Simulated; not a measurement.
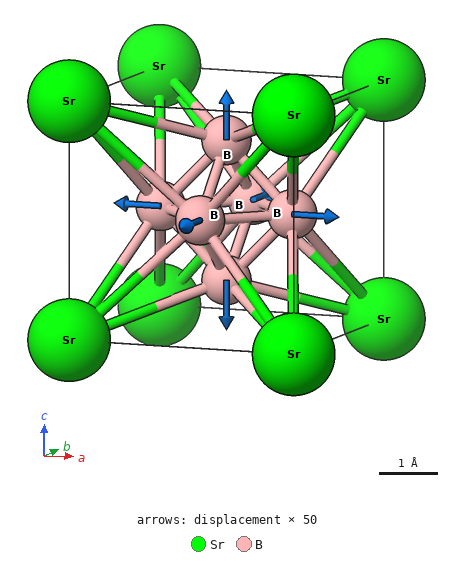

A relaxation of crystalline SrB6 (set up in Pm-3m). The starting structure is drawn; blue arrows show the displacements (the part carried along by the change of the cell is left out), magnified 50 times.

Style: ball-and-stick. Shown: the cell of the calculation, slightly off an axis.

The run lets cell and atoms move.

The calculation used Kohn-Sham DFT of a periodic cell, PBEsol, built-in PAW.

Input
```yaml
crystal:
  lattice:
    - [4.19, 0.0, 0.0]
    - [0.0, 4.19, 0.0]
    - [0.0, 0.0, 4.19]
  atoms:
    - { symbol: Sr, position: [0.0, 0.0, 0.0] }
    - { symbol: B, position: [0.5, 0.793, 0.5] }
    - { symbol: B, position: [0.5, 0.207, 0.5] }
    - { symbol: B, position: [0.793, 0.5, 0.5] }
    - { symbol: B, position: [0.207, 0.5, 0.5] }
    - { symbol: B, position: [0.5, 0.5, 0.793] }
    - { symbol: B, position: [0.5, 0.5, 0.207] }
hamiltonian:
  xc: pbesol
  pseudopotentials: { kind: paw }
kpoints:
  mp_grid: { grid: [6, 6, 6] }
scf:
  occupations: { method: fermi_dirac, width: 0.05 }
output:
  forces: true
  stress: true
  eigenvalues: true
  write_density: true
  write_potential: true
  elf: true
  volumetric_format: npy
relax:
  f_tol: 0.01
  max_steps: 40
  cell: { stress_tol: 0.05 }
```

Run as
```bash
dft run input.yaml --threads 4 --pin off --max-ram 11264MiB --backend cpu --events-out ev --progress --plain --runs-dir out
```

Question: Which element moves most?

Answer: Boron: up to 0.018 Å, against 0.000 Å for strontium.

Question: What happened in the run?

Answer: The largest moves relative to the cell, 0.018 Å, are those of B atoms. Sr stays in place. The drawn cell changes as follows: a = b = c 4.190 → 4.172 Å (−0.4 %); the volume changes by −1.3 %. Some distances before and after: B–B 1.735 → 1.692 Å, B–Sr 3.087 → 3.069 Å, B–B 1.736 → 1.754 Å. The space group stays Pm-3m (No. 221). Over 3 accepted moves (4 points after the start) the energy falls by 54.5 meV per cell of the calculation. The largest force component goes from 0.95 to 0.0016 eV/Å. Pressure: −0.52 GPa at the start and −0.04 GPa at the end. The SCF was repeated once at an unchanged geometry on a basis and grid sized afresh for the cell, which shifted the energy by 1.0 meV per cell of the calculation at most. The run took 3.6 s on 4 threads of Arm Neoverse V2, with other jobs on the host, peak memory 0.37 GiB.
